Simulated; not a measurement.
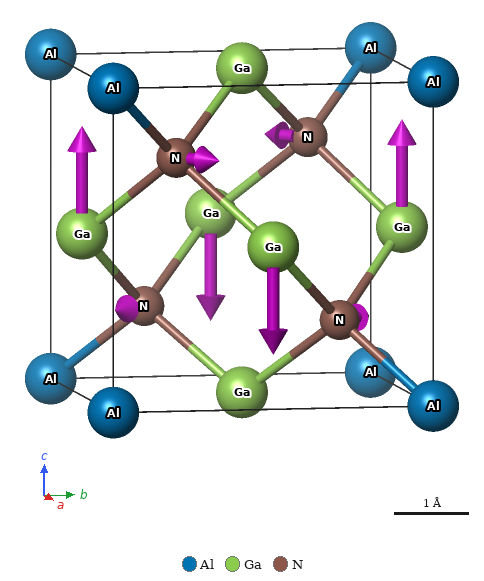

The lowest optical mode of a crystal of AlGa$_{3}$N$_{4}$, space group P-43m (No. 215), at the zone centre. The purple arrows give the relative displacements of the atoms. The picture is a ball-and-stick view of the cell of the calculation, seen slightly off an axis.

Computed with DFT r2SCAN, scalar-relativistic, plane waves, PAW. (plane-wave cutoff 500 eV; k-point mesh 6 × 6 × 6; occupations gaussian; smearing width 0.05 eV; no spin polarisation)

Frequencies are those without the non-analytic (LO–TO) term.

> Is the structure stable against all modes at this point?

Yes: this softest mode has a real frequency, and so have all others here. That speaks for this wave vector alone: the rest of the zone isn't judged here. This is the T₁ mode (triply degenerate; one member of the set is drawn) at 196 cm⁻¹, the lowest optical level, silent by symmetry (neither infrared- nor Raman-active). The Al atoms stay at rest; atoms of one kind move against one another, with no net shift of any sublattice; it mainly bends the Al–N, Ga–N bonds; the kinetic energy is shared as Ga 93 %, N 7 %.

Cost: a run of the r2SCAN phonon calculation behind this took 2.9 min (wall time) on 2 threads of Arm Neoverse V1, with a peak memory of 1.1 GiB. Launch command: `dft run input.yaml --threads 2 --pin off --max-ram 5120MiB --backend cpu --events-out ev --progress --plain --runs-dir out`. The host was shared with other jobs. The program was a development build.
